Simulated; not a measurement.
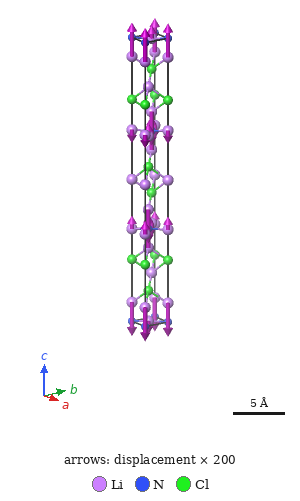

This is a relaxation of solid Li₅NCl₂ (built on the database structure type). The starting structure is drawn; purple arrows show the displacements (the part carried along by the change of the cell is left out), 200 times their true length.

Style: ball-and-stick. Shown: the conventional cell (3 times the calculation's cell), slightly off an axis. Lengths and directions refer to the drawn axes.

The calculation used an electronic-structure code, DFT, PBE, plane waves, PAW. (plane-wave cutoff 420 eV; k-point mesh 8 × 8 × 8; occupations fermi dirac; smearing width 0.02 eV; no spin polarisation; cell and atoms relaxed; force threshold 0.005 eV/Å)

Question: Atoms of which element are displaced furthest, and by how much?

Answer: Lithium: up to 0.017 Å, against 0.003 Å for chlorine.

Question: What happened in the run?

Answer: The largest moves relative to the cell, 0.017 Å, are those of Li atoms. Largest moves by element: Li 0.017 Å, Cl 0.003 Å. N stays in place. The volume changes by +3.0 %, with a = b 3.615 → 3.647 Å (+0.9 %), c 28.452 → 28.792 Å (+1.2 %). Near-neighbour distances that change, for instance: Cl–Li 2.495 → 2.527 Å, Cl–Li 2.551 → 2.578 Å, Li–N 2.099 → 2.117 Å, Li–Li 2.133 → 2.149 Å. The space group stays R-3m (No. 166). After 3 accepted moves (4 points after the start) the energy has fallen by 12.0 meV per cell of the calculation. The largest force component goes from 0.042 to 0.0036 eV/Å. Pressure: 1.16 GPa at the start and 0.02 GPa at the end. The SCF was repeated once at an unchanged geometry on a basis and grid sized afresh for the cell, which shifted the energy by 2.0 meV per cell of the calculation at most.

Timing: the PBE relaxation behind this (8 atoms in its input) took 6.6 s (wall time) on 4 threads of Intel Xeon Platinum 8559C (Emerald Rapids), with a peak memory of 0.58 GiB. The command was `dft run input.yaml --threads 4 --pin off --max-ram 5529MiB --backend cpu --events-out ev --progress --plain --runs-dir out`. The host was shared, so the time is rough. The program was a development build.
